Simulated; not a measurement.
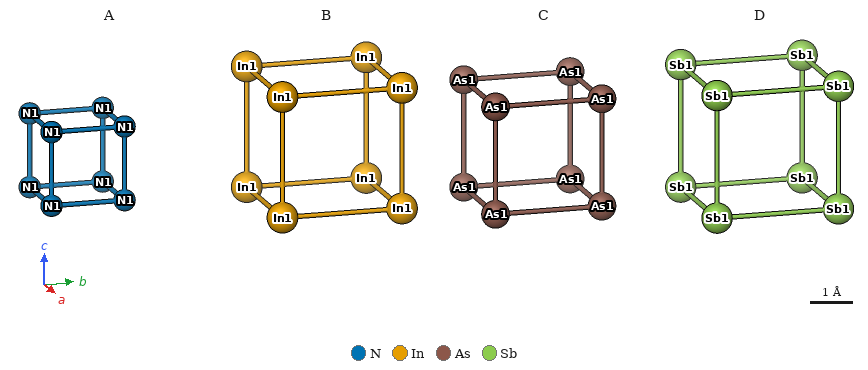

One structure type (space group Pm-3m for the parent) with different elements on its sites, each relaxed in cell and atoms to zero pressure (within 0.1 GPa). The picture is a ball-and-stick view of the cell of the calculation, seen slightly off an axis.

Theory: DFT r2SCAN, scalar-relativistic, plane waves, PAW. Set-up: plane-wave cutoff 500 eV; occupations gaussian; smearing width 0.1 eV; no spin polarisation. The k-mesh is chosen for each cell (22×22×22, 14×14×14, 16×16×16).

> Give the formulas, and rank the crystals by volume per atom, smallest first.

A = N (6.4 Å³), C = As (19.8 Å³), B = In (28.1 Å³), D = Sb (29.4 Å³).

Time and hardware: 4 of the runs behind this (r2SCAN cell relaxation) took 3.8 to 28 s of wall time each, on one thread of AMD EPYC 9R45 (Zen 5) or Arm Neoverse V1. The hosts were shared, and the program was a development build.
